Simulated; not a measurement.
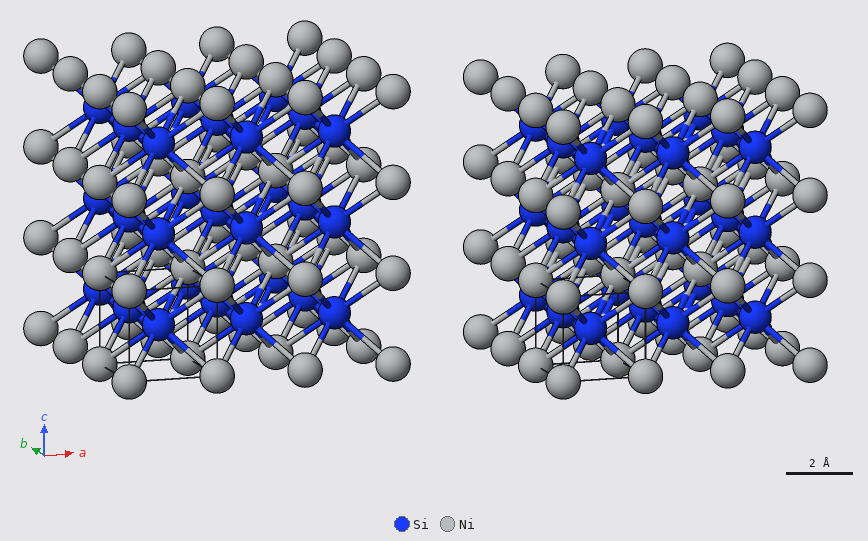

Two geometries of a crystal of SiNi (a generated structure, set up in Pm-3m) (coarse preliminary run), drawn at one scale. One is the start of a relaxation, the other its converged end. The picture is a ball-and-stick view of the cell of the calculation, repeated 3 × 3 × 3 with one cell outlined, seen slightly off an axis.

Theory: DFT PBE, scalar-relativistic, plane waves, PAW. Set-up: plane-wave cutoff 420 eV; k-point mesh 8 × 8 × 8; occupations gaussian; smearing width 0.1 eV; no spin polarisation; cell and atoms relaxed; force threshold 0.05 eV/Å; at most 60 steps.

**Which geometry has the lower energy?**

The left one is the relaxed one. Case: Ti → Si on all its sites, cell and atoms relaxed. The atoms keep their places relative to the cell (all moves are under 0.005 Å). The drawn cell changes as follows: a = b = c 2.652 → 2.835 Å (+6.9 %); the volume changes by +22.2 %. Some distances before and after: Ni–Si 2.297 → 2.456 Å. The space group stays Pm-3m (No. 221). After 3 accepted moves (4 points after the start) the energy has fallen by 319 meV per atom. All forces vanish by symmetry, so only the cell relaxes. The pressure goes from 57.40 to 0.28 GPa. At 1 point the geometry stayed and the basis and grid were re-selected for the new cell (energy shift of 3.0 meV per atom at most each time). The run took 3.8 s on 1 thread of Intel(R) Xeon(R) Platinum 8488C (Sapphire Rapids), on a shared host, peak memory 0.35 GiB.
